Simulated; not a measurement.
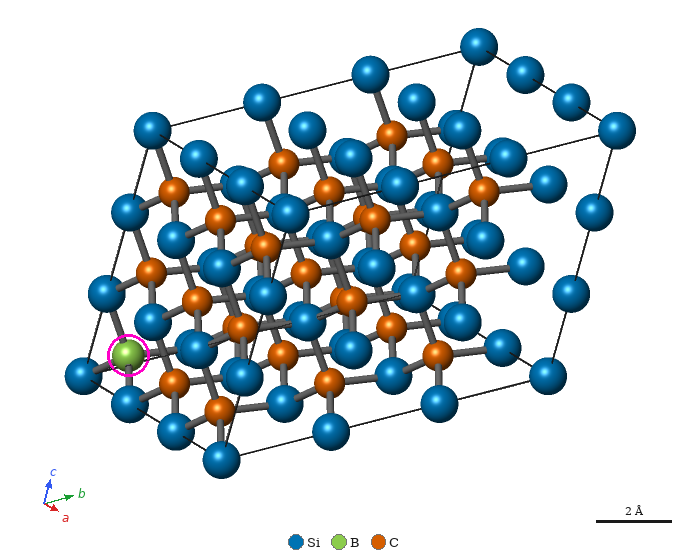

A ball-and-stick rendering, viewed slightly off an axis. The frame is the simulation cell; atoms at its boundary are shown with their periodic copies.

Unit-cell dimensions: a = 9.245 Å, b = 9.245 Å, c = 9.245 Å, α = 60.00°, β = 60.00°, γ = 60.00°.

The composition is Si$_{27}$BC$_{26}$.

Question: Give the crystal system and centring.

Answer: Face-centred cubic.

Question: What sits at the ringed site, and what is around it?

Answer: It is the only boron atom in the cell, bonded to four Si in a tetrahedral arrangement at about 1.9 Å.

Question: How many neighbours does C have, and of what kind?

Answer: Four Si in a tetrahedral arrangement at about 1.9 Å.

Question: In how many dimensions do the bonds extend?

Answer: The bonds build a three-dimensional framework.

The structure was taken from a structure as deposited in the Crystallography Open Database, repeated into a supercell with a point defect put in. The atoms were relaxed in a fixed cell with DFT, PBE, plane-wave PAW, scalar-relativistic, frozen cores.

The run behind this (54 atoms in its input) needed 33 s of wall time on 4 threads of Intel Xeon Platinum 8375C (Ice Lake), with a peak memory of 2.2 GiB. Launch command: `dft run input.yaml --threads 4 --pin off --max-ram 8192MiB --backend cpu --events-out ev --progress --plain --runs-dir out`. The host was shared, and the program was a development build.
